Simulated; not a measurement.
Take the following structure.

```xyz
8
Lattice="4.7943 0.0000 0.0000 0.0000 4.7943 0.0000 0.0000 0.0000 4.7943" Properties=species:S:1:pos:R:3 pbc="T T T"
Yb    0.0000    0.0000    0.0000
O     2.3972    0.0000    0.0000
Yb    0.0000    2.3972    2.3972
O     2.3972    2.3972    2.3972
Yb    2.3972    0.0000    2.3972
O     0.0000    0.0000    2.3972
Yb    2.3972    2.3972    0.0000
O     0.0000    2.3972    0.0000
```

What does this file describe?

Answer. This is YbO. Its lattice is face-centred cubic, its space group Fm-3m (No. 225). Structure type: rock salt (NaCl type). There are 8 atoms in the cell: 4 Yb, 4 O. The Yb atoms are each bonded to six O in an octahedral arrangement at 2.40 Å. O sits among six Yb in an octahedral arrangement at 2.40 Å. The bonds build a three-dimensional framework.

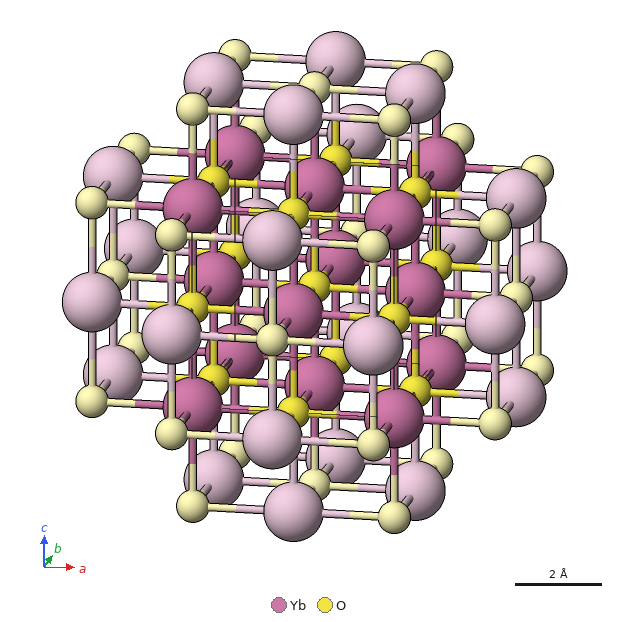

We look at a ball-and-stick model of the crystal slightly off an axis. Lines trace the edges of the conventional unit cell. Neighbours across the faces are drawn wherever a bond reaches them, in fainter colours.

Origin of the cell: a structure as deposited in the Crystallography Open Database. The cell was then strained or its atoms displaced on purpose. The program was used for an electronic-structure calculation on it.

The run behind this (2 atoms in its input) took 48 s (wall time) on one thread (processor not recorded). The program was a development build.
